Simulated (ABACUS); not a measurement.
# YC2 (I4/mmm) in ABACUS: reference runs

How does YC2 come out in PBE? The cell is run as given and disturbed.

Everything below comes from runs of ABACUS 3.10.1. Logs are shortened: lines on timing, memory, paths and dates and some standing lists are left out, and cuts for length are marked.

## 1. The structure

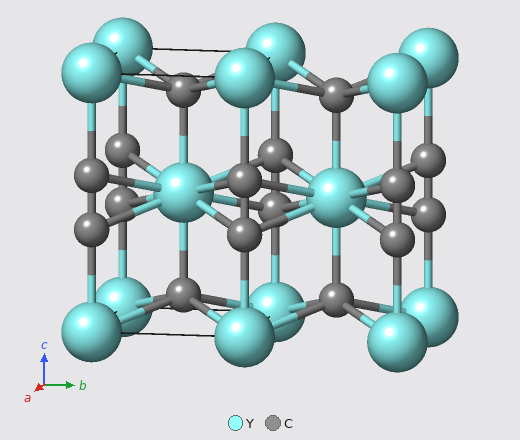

The structure, seen slightly off an axis (yttrium teal, carbon grey).

## 2. Single point, PBE

File INPUT:

```
INPUT_PARAMETERS
suffix              YC2
calculation         scf
basis_type          pw
pseudo_dir          ./
symmetry            1
dft_functional      pbe
ecutwfc             82
pseudo_rcut         10
nspin               1
nbands              14
ks_solver           dav
smearing_method     fd
smearing_sigma      0.00367493
scf_thr             1e-08
scf_nmax            100
mixing_type         broyden
mixing_beta         0.7
cal_force           1
cal_stress          1
kpar                4
```

File STRU:

```
ATOMIC_SPECIES
Y 88.9058 Y.upf
C 12.0110 C.upf

LATTICE_CONSTANT
1.8897261246

LATTICE_VECTORS
-1.8385500000 1.8385500000 3.0941000000
1.8385500000 -1.8385500000 3.0941000000
1.8385500000 1.8385500000 -3.0941000000

ATOMIC_POSITIONS
Direct

Y
0.0
1
0.0000000000 0.0000000000 0.0000000000 1 1 1

C
0.0
2
0.6049000000 0.6049000000 0.0000000000 1 1 1
0.3951000000 0.3951000000 0.0000000000 1 1 1
```

File KPT:

```
K_POINTS
0
Gamma
10 10 10 0 0 0
```

Potentials or basis: PseudoDojo NC SR 0.4.1 PBE standard, plane waves.

Run with:

```sh
$ OMP_NUM_THREADS=1 mpirun -np 4 abacus > log
```

running log:

```text
ABACUS v3.10.1

               Atomic-orbital Based Ab-initio Computation at UStc

 ------------------------------------------------------------------------------------

 READING GENERAL INFORMATION
                           global_out_dir = OUT.YC2/
                           global_in_card = INPUT
                               pseudo_dir = ./
                              orbital_dir =
                                    DSIZE = 4
                                    GSIZE = 1

 READING UNITCELL INFORMATION
                                    ntype = 2
                  lattice constant (Bohr) = 1.88973
              lattice constant (Angstrom) = 1

 READING ATOM TYPE 1
                               atom label = Y
                      L=0, number of zeta = 1
                      L=1, number of zeta = 1
                      L=2, number of zeta = 1
             number of atom for this type = 1

 READING ATOM TYPE 2
                               atom label = C
                      L=0, number of zeta = 1
                      L=1, number of zeta = 1
                      L=2, number of zeta = 1
             number of atom for this type = 2

                        TOTAL ATOM NUMBER = 3
DIRECT COORDINATES
    atom                   x                   y                   z     mag                  vx                  vy                  vz
taud_Y1            0.0000000000        0.0000000000        0.0000000000  0.0000        0.0000000000        0.0000000000        0.0000000000
taud_C1            0.6049000000        0.6049000000        0.0000000000  0.0000        0.0000000000        0.0000000000        0.0000000000
taud_C2            0.3951000000        0.3951000000        0.0000000000  0.0000        0.0000000000        0.0000000000        0.0000000000

                          Volume (Bohr^3) = 282.32
                             Volume (A^3) = 41.8355

 Lattice vectors: (Cartesian coordinate: in unit of a_0)
             -1.83855            +1.83855             +3.0941
             +1.83855            -1.83855             +3.0941
             +1.83855            +1.83855             -3.0941
 Reciprocal vectors: (Cartesian coordinate: in unit of 2 pi/a_0)
                   +0           +0.271953           +0.161598
            +0.271953                  +0           +0.161598
            +0.271953           +0.271953                  +0
 The esolver type has been set to : ksdft_pw

                PAO radial cut off (Bohr) = 10

 Read in pseudopotential file is Y.upf
                     pseudopotential type = NC
          exchange-correlation functional = PBE
                 nonlocal core correction = 1
                        valence electrons = 11
                                     lmax = 2
                           number of zeta = 4
                     number of projectors = 6
                           L of projector = 0
[... 5 lines left out ...]
                PAO radial cut off (Bohr) = 10

 Read in pseudopotential file is C.upf
                     pseudopotential type = NC
          exchange-correlation functional = PBE
                 nonlocal core correction = 1
                        valence electrons = 4
                                     lmax = 1
                           number of zeta = 2
                     number of projectors = 4
                           L of projector = 0
                           L of projector = 0
                           L of projector = 1
                           L of projector = 1
     initial pseudo atomic orbital number = 18

 SETUP THE ELECTRONS NUMBER
             electron number of element Y = 11
       total electron number of element Y = 11
             electron number of element C = 4
       total electron number of element C = 8
            AUTOSET number of electrons:  = 19
                           occupied bands = 10
                                   NBANDS = 14
                                   NLOCAL = 27

%%%%%%%%%%%%%%%%%%%%%%%%%%%%%%%%%%%%%%%%%%%%%%%%%%%%%%%%%%%%%%%%%%%%%%%%%%%%%%%%%%%%%%%%%%%%%%%%%%%%%%%%%%
 Warning: the number of valence electrons in pseudopotential > 3 for Y: [Kr] 4d1 5s2
 Pseudopotentials with additional electrons can yield (more) accurate outcomes, but may be less efficient.
 If you're confident that your chosen pseudopotential is appropriate, you can safely ignore this warning.
%%%%%%%%%%%%%%%%%%%%%%%%%%%%%%%%%%%%%%%%%%%%%%%%%%%%%%%%%%%%%%%%%%%%%%%%%%%%%%%%%%%%%%%%%%%%%%%%%%%%%%%%%%

 SETUP THE PLANE WAVE BASIS
 energy cutoff for charge/potential (unit:Ry) = 328
            fft grid for charge/potential = [ 45, 45, 45 ]
                        fft grid division = [ 1, 1, 1 ]
        big fft grid for charge/potential = [ 45, 45, 45 ]
                                     nbxx = 91125
                                     nrxx = 91125

 SETUP PLANE WAVES FOR CHARGE/POTENTIAL
                    number of plane waves = 28193
                         number of sticks = 1493

 PARALLEL PW FOR CHARGE/POTENTIAL
     PROC   COLUMNS(POT)             PW
[... 59 lines left out ...]
                        ROTATION MATRICES = 16
                               nkstot_ibz = 102
K-POINTS REDUCTION ACCORDING TO SYMMETRY
     IBZ    DIRECT_X    DIRECT_Y    DIRECT_Z  WEIGHT  ibz2bz
       1  0.00000000  0.00000000  0.00000000  0.0010       0
       2 -0.10000000  0.00000000  0.10000000  0.0080       1
       3 -0.20000000  0.00000000  0.20000000  0.0080       2
       4 -0.30000000  0.00000000  0.30000000  0.0080       3
       5 -0.40000000  0.00000000  0.40000000  0.0080       4
       6  0.50000000  0.00000000  0.50000000  0.0040       5
[... 22 lines left out ...]
      29  0.50000000  0.40000000  0.10000000  0.0160      45
      30 -0.40000000  0.40000000  0.00000000  0.0040      46
[... 72 further k points ...]

                               nkstot now = 102
[... K-POINTS DIRECT COORDINATES: 102 rows ...]

           k-point number in this process = 26
       minimum distributed K point number = 25
[... stars of the k points ...]

[... K-POINTS CARTESIAN COORDINATES: 26 rows ...]

[... K-POINTS DIRECT COORDINATES: 26 rows ...]

 SETUP PLANE WAVES FOR WAVE FUNCTIONS
     energy cutoff for wavefunc (unit:Ry) = 82
              fft grid for wave functions = [ 45, 45, 45 ]
                    number of plane waves = 4899
                         number of sticks = 469

 PARALLEL PW FOR WAVE FUNCTIONS
     PROC   COLUMNS(POT)             PW
        1            469           4899
 --------------- sum -------------------
        1            469           4899

 SETUP NONLOCAL PSEUDOPOTENTIALS IN PLANE WAVE BASIS
 Y non-local projectors:
 projector 1 L=0
 projector 2 L=0
 projector 3 L=1
 projector 4 L=1
 projector 5 L=2
 projector 6 L=2
 C non-local projectors:
 projector 1 L=0
 projector 2 L=0
 projector 3 L=1
 projector 4 L=1
      TOTAL NUMBER OF NONLOCAL PROJECTORS = 34

 Init Non-Local PseudoPotential table :
 Init Non-Local-Pseudopotential done.

                                     npwx = 3551

 Make real space PAO into reciprocal space.
       max mesh points in Pseudopotential = 1001
     dq(describe PAO in reciprocal space) = 0.01
                                    max q = 1091

 number of pseudo atomic orbitals for Y is 4
WARNING: norm of atomic wavefunction # 3 of atomic type Y is 0.999549, renormalized
WARNING: norm of atomic wavefunction # 4 of atomic type Y is 0.999108, renormalized

 number of pseudo atomic orbitals for C is 2
WARNING: norm of atomic wavefunction # 2 of atomic type C is 0.999989, renormalized

 -------------------------------------------
 SELF-CONSISTENT
 -------------------------------------------
                                 init_chg = atomic

 PW ALGORITHM --------------- ION=   1  ELEC=   1--------------------------------

 Density error is 0.585674800818
                          Error Threshold = 0.01
----------------------------------------------------------
     Energy           Rydberg                 eV
----------------------------------------------------------
 E_KohnSham     -105.5468881246      -1436.0390846625
 E_Harris       -105.2053404072      -1431.3920895675
 E_Fermi        0.7554352757         10.2782242202
----------------------------------------------------------
[... 63 lines left out ...]
 Density error is 6.89095367455e-09
                          Error Threshold = 3.42348346222e-10
----------------------------------------------------------
     Energy           Rydberg                 eV
----------------------------------------------------------
 E_KohnSham     -105.7391674811      -1438.6551795192
 E_KS(sigma->0) -105.7389029631      -1438.6515805666
 E_Harris       -105.7391180679      -1438.6545072184
 E_band         -6.0201012826        -81.9076799798
 E_one_elec     -11.7559840205       -159.9483682763
 E_Hartree      14.5591120440        198.0868816193
 E_xc           -24.4421660547       -332.5527298066
 E_Ewald        -84.0996004138       -1144.2337651503
 E_entropy(-TS) -0.0005290361        -0.0071979052
 E_descf        0.0000000000         0.0000000000
 E_exx          0.0000000000         0.0000000000
 E_Fermi        0.8138802236         11.0734085310
----------------------------------------------------------

 charge density convergence is achieved
 final etot is -1438.6551795 eV
 EFERMI = 11.073408531 eV

 STATE ENERGY(eV) AND OCCUPATIONS    NSPIN == 1
 1/26 kpoint (Cartesian) = 0.0000 0.0000 0.0000 (3473 pws)
       1       -31.6001     0.00200000
       2       -11.5746     0.00200000
       3       -11.5746     0.00200000
       4       -11.3757     0.00200000
       5       -4.55321     0.00200000
       6        5.29590     0.00200000
       7        6.23199     0.00200000
       8        7.78179     0.00200000
       9        7.78179     0.00200000
      10        10.5694     0.00199992
      11        10.5694     0.00199992
      12        11.5399    1.77537e-07
      13        13.5582    5.22531e-25
      14        14.0189    5.21014e-29
[... 66 lines left out ...]
       1       -31.5701     0.00800000
       2       -12.0154     0.00800000
       3       -11.5612     0.00800000
       4       -11.4648     0.00800000
       5       -3.65140     0.00800000
       6        3.51325     0.00800000
       7        5.62757     0.00800000
       8        6.18650     0.00800000
       9        7.87619     0.00800000
      10        13.0513    5.28475e-20
      11        14.0351    1.50744e-28
      12        14.3564    2.43918e-31
      13        14.6932    2.89686e-34
      14        14.7341    1.27883e-34

[... levels at 20 further k points ...]

------------------------------------------------------------------------------------------
 TOTAL-FORCE (eV/Angstrom)
------------------------------------------------------------------------------------------
                        Y1         0.0000000000         0.0000000000         0.0000000000
                        C1         0.0000000000         0.0000000000         0.0841935007
                        C2         0.0000000000         0.0000000000        -0.0841935007
------------------------------------------------------------------------------------------

----------------------------------------------------------------
 TOTAL-STRESS (KBAR)
----------------------------------------------------------------
         0.2650953937        -0.0000000000        -0.0000000000
        -0.0000000000         0.2650953937         0.0000000000
         0.0000000000         0.0000000000         7.7144888680
----------------------------------------------------------------
 TOTAL-PRESSURE: 2.748227 KBAR

 --------------------------------------------
 !FINAL_ETOT_IS -1438.6551795192062855 eV
 --------------------------------------------
```

Wall time 21 s (4 MPI ranks of Intel Xeon Platinum 8488C (Sapphire Rapids), shared host); peak memory 0.4 GiB.

What came out:

| Item | Value |
| --- | --- |
| Free energy | -1438.6552 eV |
| Pressure | 0.3 GPa |
| Largest force | 0.084 eV/Å |
| Band gap on the k mesh | none (metal or under the smearing width) |

Forces in eV/Å, atoms in the order of the input:
```
Y    0.000  0.000  0.000
C    0.000  0.000  0.084
C    0.000  0.000 -0.084
```

Caveat: there are fewer bands than atomic start orbitals, so a level may be missed at k points of high symmetry.

## 3. Single point, PBE (atoms moved at random, drawn with an rms of 0.05 Å)

INPUT is that of step 2.

File STRU:

```
ATOMIC_SPECIES
Y 88.9058 Y.upf
C 12.0110 C.upf

LATTICE_CONSTANT
1.8897261246

LATTICE_VECTORS
-1.8385500000 1.8385500000 3.0941000000
1.8385500000 -1.8385500000 3.0941000000
1.8385500000 1.8385500000 -3.0941000000

ATOMIC_POSITIONS
Direct

Y
0.0
1
0.0029020000 -0.0127400000 -0.0039200000 1 1 1

C
0.0
2
0.6105940000 0.6082500000 -0.0012950000 1 1 1
0.3841260000 0.3866540000 -0.0049550000 1 1 1
```

KPT is that of step 2.

Potentials or basis: PseudoDojo NC SR 0.4.1 PBE standard, plane waves.

Run with:

```sh
$ OMP_NUM_THREADS=1 mpirun -np 4 abacus > log
```

Run time: 1.8 min. Hardware: 4 MPI ranks of Intel Xeon Platinum 8488C (Sapphire Rapids), shared host; peak memory 0.8 GiB.

The run converged. Its results:

```yaml
Free_energy: -1438.5026 eV
Pressure: -4.6 GPa
Largest_force: 3.653 eV/Å
Band_gap_on_the_k_mesh: none (metal or under the smearing width)
```

Forces in eV/Å, atoms in the order of the input:
```
Y    0.199 -0.180  0.142
C   -0.084 -0.016 -3.652
C   -0.115  0.195  3.510
```

Stress tensor (GPa, compression positive):
```
  0.05  -0.11   0.00
 -0.11   0.05  -0.11
  0.00  -0.11 -13.78
```

Levels at points of the mesh, in eV from the Fermi level:
```
           k point  band 7  band 8  band 9  band 10  band 11  band 12
(0.00, 0.00, 0.00)   -4.88   -2.76   -2.75    -0.63    -0.63     0.69
(0.50, 0.00, 0.00)   -5.09   -4.46   -2.93     1.77     2.65     3.42
(0.00, 0.50, 0.00)   -5.11   -4.45   -2.98     1.83     2.61     3.40
(0.50, 0.50, 0.00)   -4.78   -3.86   -3.31    -2.88     2.60     4.37
(0.00, 0.00, 0.50)   -4.78   -3.86   -3.31    -2.87     2.61     4.37
(0.50, 0.00, 0.50)   -5.11   -4.45   -2.97     1.81     2.63     3.40
(0.00, 0.50, 0.50)   -5.13   -4.44   -3.01     1.86     2.59     3.39
(0.50, 0.50, 0.50)   -3.57   -3.55   -2.59    -0.60     3.78     3.88
```

Caveat: there are fewer bands than atomic start orbitals, so a level may be missed at k points of high symmetry.
